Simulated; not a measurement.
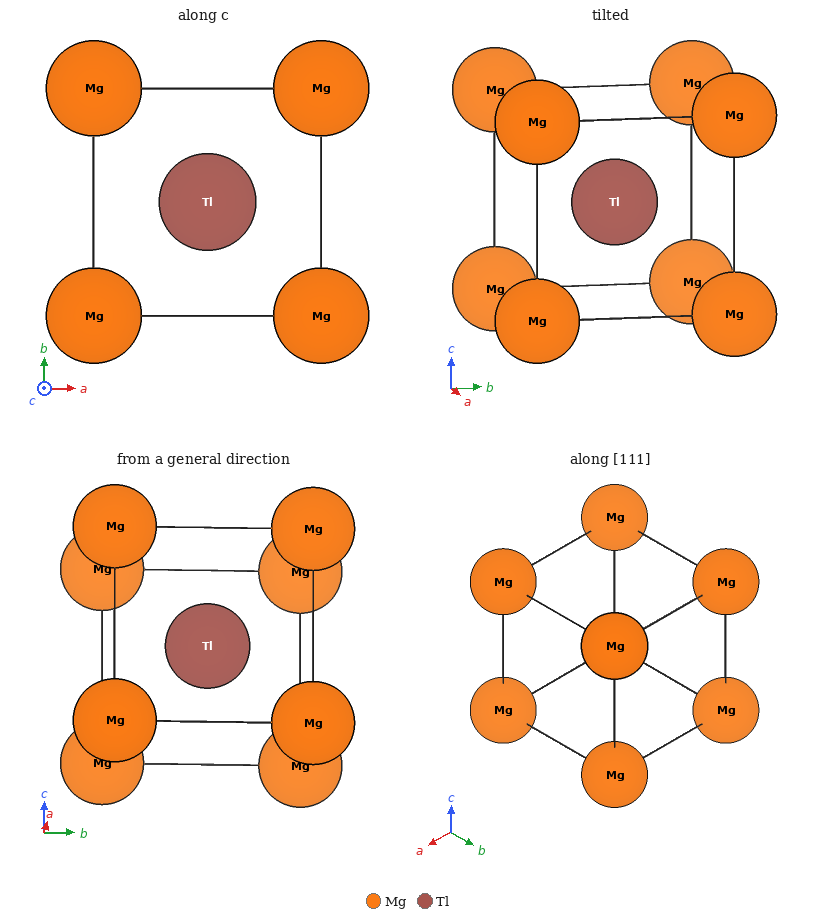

We look at a spheres-only model of the crystal along the c axis, slightly off an axis, from a general direction and along [111]. Lines trace the edges of the conventional unit cell.

Size of the cell: a = 3.635 Å, b = 3.635 Å, c = 3.635 Å, α = 90.00°, β = 90.00°, γ = 90.00°.

Question: Read off the composition.

Answer: MgTl. The cell holds 1 Mg, 1 Tl, counting shared atoms by their share.

Question: Identify the space group.

Answer: Pm-3m (No. 221), with Mg on 1a and Tl on 1b.

Question: What structure family is shown?

Answer: Caesium chloride (CsCl, B2) type.

It goes back to a structure as deposited in the Crystallography Open Database. Earlier steps of the study may have refined or changed the cell and positions. A calculation with the program used it as input.

Run time: the PBE single point behind this (16 atoms in its input) took 3.9 s (wall time) on 4 threads (processor not recorded). The program was a development build.
